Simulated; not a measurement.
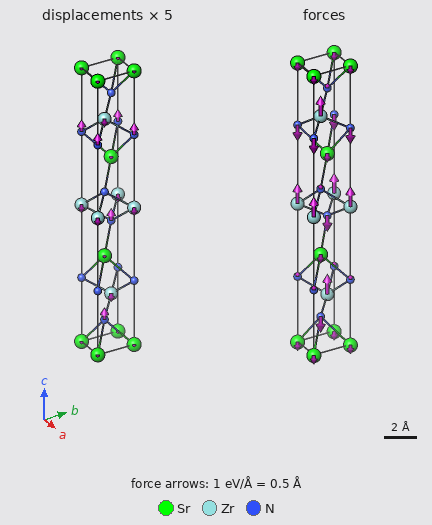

Left: a symmetric starting cell of SrZrN2, with purple arrows for the displacements applied to it (without the part that the change of the cell carries along). Right: the displaced structure with the computed forces. Besides, the cell is strained by +2.0 % along c and +0.5 % across it (volume +3.0 %). A ball-and-stick model of the conventional cell (3 times the calculation's cell), seen slightly off an axis. Lengths and directions refer to the drawn axes.

Level of theory: DFT PBE, scalar-relativistic, plane waves, PAW. (plane-wave cutoff 420 eV; k-point mesh 12 × 12 × 12; occupations gaussian; smearing width 0.05 eV; no spin polarisation)

### How do the forces relate to the distortion?

Atoms are displaced by up to 0.16 Å (root mean square over those that move 0.10 Å) relative to the cell: Sr 0.04 Å along −c, Zr 0.11 Å along −c. No relaxation follows. The starting cell wasn't computed here and needn't be at equilibrium, so the pressure needn't be due to the change alone. The pressure is 0.0 GPa (not all of it need come from the change, since the unchanged cell can be under pressure at this level too). The principal stresses (compression positive) are −3.8 GPa along c and 1.9 GPa across it. The largest force is 2.7 eV/Å, on the Zr atom, along +c. The forces mostly point back along the displacements (cosine −0.82). Some distances before and after: N–Sr 2.637 → 2.650 to 2.810 Å, N–Zr 2.282 → 2.169 to 2.356 Å. The space group (tolerance 0.01 Å) goes from R-3m (No. 166) to R3m (No. 160).

Cost: the PBE single point behind this (4 atoms in its input) took 34 s on one thread (processor not recorded). The command was `dft run input.yaml --threads 1 --pin off --max-ram 1331MiB --backend cpu --events-out ev --progress --plain --runs-dir out`. The program was a development build.
